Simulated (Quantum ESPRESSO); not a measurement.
**Energy of Ru along an even scaling of the cell**

System: Ru (P6₃/mmc, 2 atoms in the cell).
Method: Kohn-Sham DFT of a periodic cell, LDA, spin-orbit coupling, PseudoDojo 0.4 FR PBE standard, no spin polarisation (Quantum ESPRESSO 7.5).

The 7 runs differ only in the geometry, by an even scaling of the cell at fixed fractional positions. The structure derives from an entry of the Crystallography Open Database.

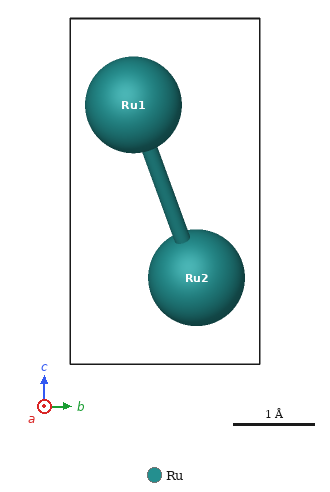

Figure 1. The structure of run 4 (ball-and-stick view of the cell of the calculation, along the a axis; atoms are numbered from 1 in the order of the input). An atom can appear more than once, as a periodic image.

**Input of run 4**
```
&CONTROL
  calculation = 'scf'
  prefix = 'pwscf'
  outdir = './tmp'
  pseudo_dir = './pseudo'
  tprnfor = .true.
  tstress = .true.
  disk_io = 'nowf'
/
&SYSTEM
  ibrav = 0
  nat = 2
  ntyp = 1
  ecutwfc = 84
  nbnd = 48
  input_dft = 'pz'
  occupations = 'smearing'
  smearing = 'fd'
  degauss = 0.00367493
  noncolin = .true.
  lspinorb = .true.
/
&ELECTRONS
  conv_thr = 4d-10
  electron_maxstep = 120
  mixing_beta = 0.5
/
ATOMIC_SPECIES
Ru   101.0700 Ru.upf
CELL_PARAMETERS angstrom
   2.7058000000    0.0000000000    0.0000000000
  -1.3529000000    2.3432915376    0.0000000000
   0.0000000000    0.0000000000    4.2819000000
ATOMIC_POSITIONS crystal
Ru     0.6666666667    0.3333333333    0.7500000000
Ru     0.3333333333    0.6666666667    0.2500000000
K_POINTS automatic
9 9 5 0 0 0
```

Command:
```bash
OMP_NUM_THREADS=1 pw.x -in pw.in > pw.out
```

Lattice vectors (Å) and fractional positions of run 4:
```
   2.705800    0.000000    0.000000
  -1.352900    2.343292    0.000000
   0.000000    0.000000    4.281900
Ru  0.666667  0.333333  0.750000
Ru  0.333333  0.666667  0.250000
```

Run 2 differs from it as follows:
```diff
-   2.7058000000    0.0000000000    0.0000000000
-  -1.3529000000    2.3432915376    0.0000000000
-   0.0000000000    0.0000000000    4.2819000000
+   2.6692306523    0.0000000000    0.0000000000
+  -1.3346153261    2.3116215535    0.0000000000
+   0.0000000000    0.0000000000    4.2240293924
```

**Results, with one run withheld**

```csv
run,volume per atom (Å³),"free energy per atom, from the lowest run given (meV)",pressure (GPa)
1,12.760,14.18,12.40
2,13.032,?,?
3,13.303,0.00,−3.65
4,13.575,11.78,−10.35
5,13.846,34.25,−16.29
6,14.118,66.18,−21.54
7,14.389,106.57,−26.19
```

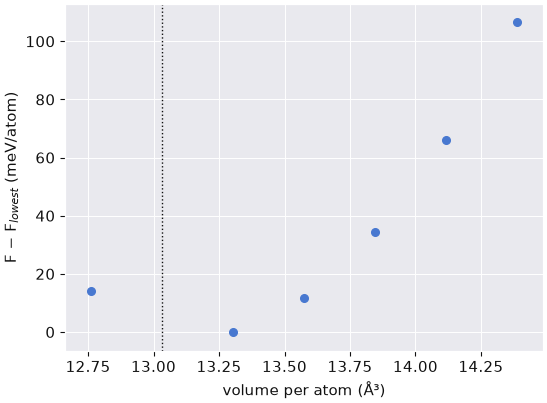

Figure 2. Free energy per atom of the runs given; the dotted line marks run 2.

Estimate the energy of run 2 from the others.

A cubic polynomial in V^(−2/3) (the Birch–Murnaghan form), fitted to the 6 runs given, misses them by at most 0.05 meV per atom. With x = V^(−2/3) − 0.17511 Å⁻², it reads F = 16.746 − 8660.8 x + 1.0219e+06 x² + 2.2084e+06 x³ (meV per atom). At run 2 it gives 0.30 meV per atom, and the run itself gives 0.30. The slope of the fit gives a pressure −dF/dV of 4.01 GPa there, and the run prints 3.89 GPa. The two needn't agree exactly: the fit is approximate, and the printed stress carries an error of its own. The fit has its minimum at 13.172 Å³ per atom, where V d²F/dV² gives 365 GPa. Cell shape and fractional positions are held, so this is the stiffness under even scaling; the relaxed bulk modulus wasn't computed.

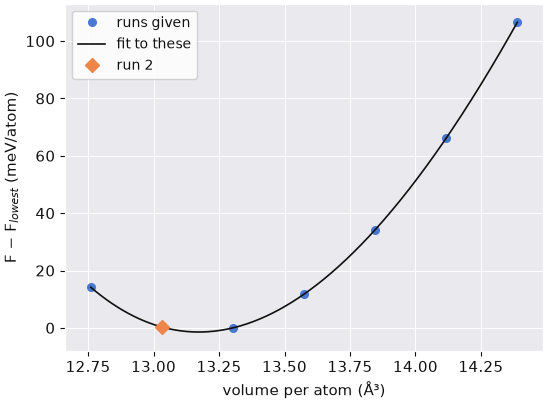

Figure 3. The fit and the withheld run.

**Some lines of the output (run 2)**
```
[...]
     unit-cell volume          =     175.8840 (a.u.)^3
     number of k points=    36  Fermi-Dirac smearing, width (Ry)=  0.0037
     total energy              =    -403.64539616 Ry
     total energy              =    -403.71851530 Ry
     total energy              =    -403.71878584 Ry
     total energy              =    -403.71885993 Ry
     total energy              =    -403.71886848 Ry
     total energy              =    -403.71886851 Ry
     total energy              =    -403.71886856 Ry
     the Fermi energy is    24.8015 ev
!    total energy              =    -403.71886856 Ry
     The total energy is F=E-TS. E is the sum of the following terms:
     Computing stress (Cartesian axis) and pressure
          total   stress  (Ry/bohr**3)                   (kbar)     P=       38.92
```

Notes: Further notes kept with the run: potentials made for another functional. Points of doubt noted for this run: potentials made for another functional.

Time and hardware: 7 timed runs behind this (LDA single point with spin-orbit coupling; inputs of 2 atoms) needed 71 to 81 s of wall time each (median 74 s), on one thread of Intel Xeon at 2.6 GHz (Ice Lake). The hosts were shared with other jobs, which can slow a run.
